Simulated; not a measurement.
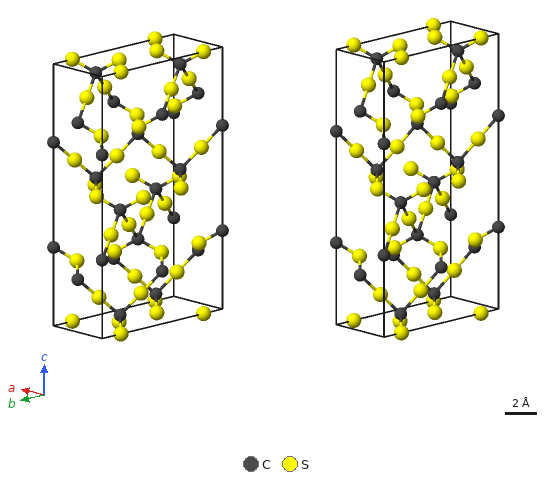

Two geometries of a crystal of CS$_{2}$ (a generated structure, set up in Fddd), drawn at one scale. One is the start of a relaxation, the other its converged end. The picture is a ball-and-stick view of the conventional cell (4 times the calculation's cell), seen from a free direction. Lengths and directions refer to the drawn axes.

All numbers below come from an electronic-structure code, DFT PBE, scalar-relativistic, plane waves, PAW. Set-up: plane-wave cutoff 420 eV; k-point mesh 10 × 10 × 10; occupations gaussian; smearing width 0.1 eV; no spin polarisation; cell and atoms relaxed; force threshold 0.01 eV/Å; at most 60 steps.

Question: Which of the two is the end point?

Answer: The right one is the relaxed one. Case: O → S, Si → C on all its sites, cell and atoms relaxed. The largest moves relative to the cell, 0.044 Å, are those of S atoms. By element the largest moves are S 0.044 Å, C 0.030 Å. Cell: a 4.572 → 4.484 Å (−1.9 %), b 10.971 → 10.435 Å (−4.9 %), c 17.732 → 18.631 Å (+5.1 %). Volume −2.0 %. Among the contacts that change: C–S 2.003 → 2.023 Å, C–S 1.768 → 1.757 Å. Among the angles between lasting bonds that change: S–C–S 95.8° → 89.1°, S–C–S 96.8° → 99.3°. The space group stays Fddd (No. 70). Over 6 accepted moves (7 points after the start) the energy falls by 5.2 meV per atom. Largest force component: 0.041 eV/Å at the start, 0.0079 eV/Å at the end. The pressure goes from −0.16 to −0.01 GPa. The SCF was repeated once at an unchanged geometry on a basis and grid sized afresh for the cell, which shifted the energy by 0.1 meV per atom at most.

Timing: the PBE cell relaxation behind this (12 atoms in its input) took 8 min on 2 threads of Arm Neoverse V1, with a peak memory of 1.3 GiB. Launch command: `dft run input.yaml --threads 2 --pin off --max-ram 5120MiB --backend cpu --events-out ev --progress --plain --runs-dir out`. The host was shared with other jobs. The program was a development build.
